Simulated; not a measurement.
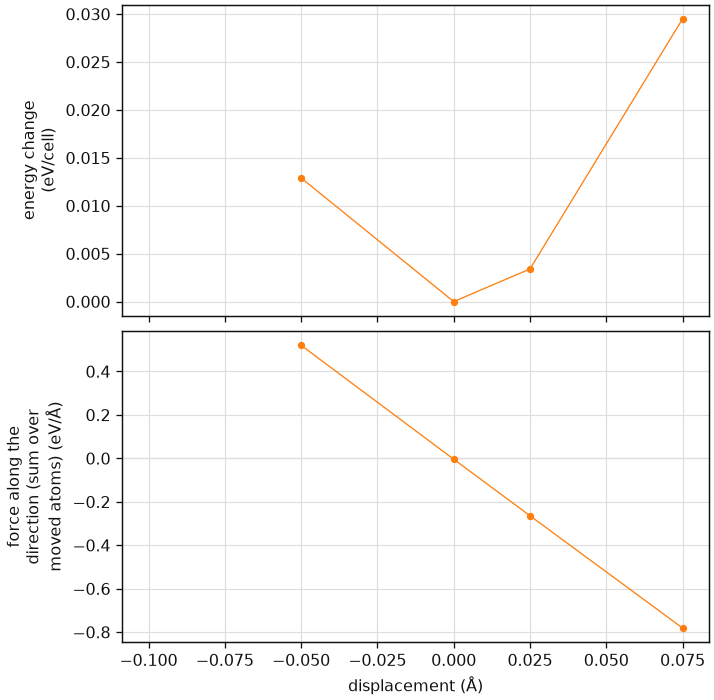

The figure shows the energy change and force along the direction (sum over moved atoms) against displacement for Ta, space group P6_322 (No. 182).

Structure:
```yaml
crystal:
  lattice:
    - [4.97045, 0.00000, 0.00000]
    - [-2.48523, 4.30454, 0.00000]
    - [0.00000, 0.00000, 8.36837]
  atoms:
    - { symbol: Ta, position: [0.00000, 0.32317, 0.00000] }
    - { symbol: Ta, position: [0.32317, 0.00000, 0.00000] }
    - { symbol: Ta, position: [0.67683, 0.67683, 0.00000] }
    - { symbol: Ta, position: [0.00000, 0.67683, 0.50000] }
    - { symbol: Ta, position: [0.67683, 0.00000, 0.50000] }
    - { symbol: Ta, position: [0.32317, 0.32317, 0.50000] }
    - { symbol: Ta, position: [0.66667, 0.33333, 0.75000] }
    - { symbol: Ta, position: [0.33333, 0.66667, 0.25000] }
```

Calculation: one atom of a crystal moved along a line, all else fixed, by plane-wave density functional theory with PAW datasets, free energies less that of the undisturbed cell; scalar-relativistic. Level: PBEsol, no spin polarisation.

| setting | value |
| --- | --- |
| wave cutoff | 420 eV |
| k mesh | 12×12×6 |
| occupations | Gaussian |
| smearing width | 0.15 eV |
| k shift | (0, 0, 0) (mesh steps) |
| start | relaxed |
| moved atom | 1 |
| direction | (0.7071, −0.7071, 0) (Cartesian unit vector) |

The point at displacement −0.100 Å is left out of the plot. What does the calculation give there?

```
displacement (Å)  energy change (eV/cell)  force along the direction (sum over moved atoms) (eV/Å)
          -0.100                   0.0521                                                     1.05
```

Run times: 5 of the runs behind this (PBEsol single point; inputs of 8 atoms) took 21 to 88 s of wall time each (median 60 s), on 2 threads of AMD EPYC 9R45 (Zen 5) or Intel Xeon 6975P-C (Granite Rapids). Launch command: `dft run input.yaml --threads 2 --pin off --max-ram 5120MiB --backend cpu --events-out ev --progress --plain --runs-dir out`. The hosts were shared, and the program was a development build.
